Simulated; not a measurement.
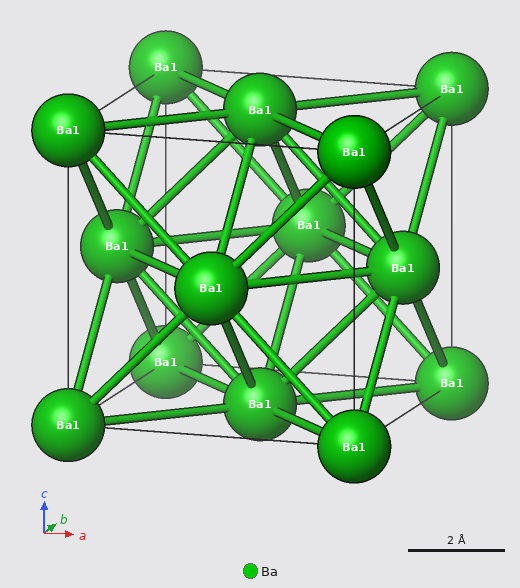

This is crystalline Ba (set up in Fm-3m). The picture is a ball-and-stick view of the conventional cell (4 times the calculation's cell), seen slightly off an axis. Lengths and directions refer to the drawn axes.

Computed with DFT PBE, scalar-relativistic, plane waves, PAW. Settings: plane-wave cutoff 420 eV; occupations gaussian; smearing width 0.1 eV; no spin polarisation. The k-mesh is chosen for each cell (12×12×12, 14×14×14).

Now this is done to it. Every barium atom is replaced by calcium, which gives Ca. Cell and atoms are relaxed again (to zero pressure within 0.1 GPa, forces under 0.01 eV/Å).

**Predict the response.**

The volume per atom goes from 63.85 to 42.19 Å³. Both are metals. Cell: a = b = c 6.345 → 5.526 Å (−12.9 %). Volume −33.9 %. The space group stays Fm-3m (No. 225).

The changed structure in the same view:

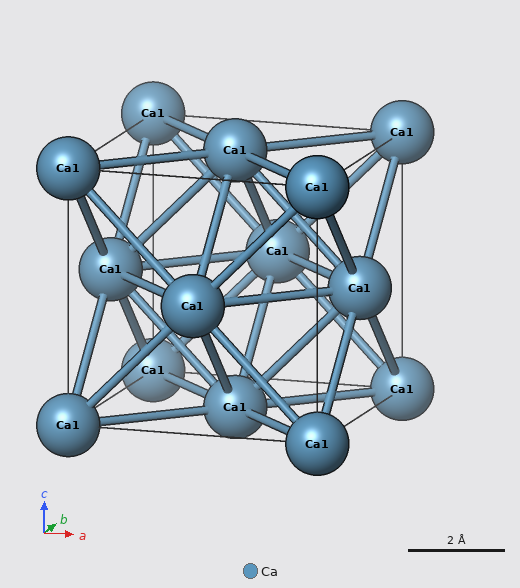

Of two of the runs behind this (PBE cell relaxation), the shorter took 4.3 s of wall time and the longer 6.6 s, on one thread of Intel Xeon 6975P-C (Granite Rapids). The hosts were shared, so the times are rough. The program was a development build.
